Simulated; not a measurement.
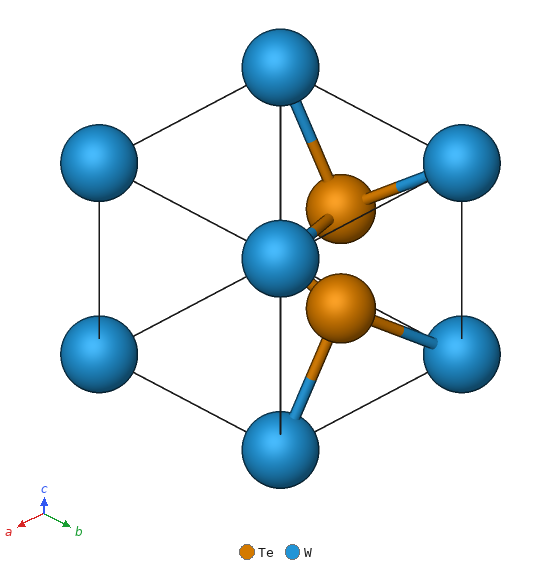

An orthographic ball-and-stick view of the structure, along [111]. The parallelepiped is the conventional unit cell.

Cell constants: a = 3.439 Å, b = 3.439 Å, c = 7.717 Å, α = 90.00°, β = 90.00°, γ = 120.00°.

The composition is Te₂W.

> Which atoms are bonded to Te?

Three W in a trigonal pyramidal arrangement at about 2.7 Å.

> Describe the connectivity.

The contacts within bonding distance build Te2W layers parallel to (001).

The structure comes from a structure listed in the Materials Project. It was relaxed with DFT PBE+D3(BJ), scalar-relativistic, plane waves, PAW under a constraint or pressure on the cell, so some stress remains.

The PBE+D3(BJ) cell relaxation behind this took 5 min of wall time on one thread of Intel Xeon Platinum 8259CL (Skylake/Cascade Lake). Shared host; development build.
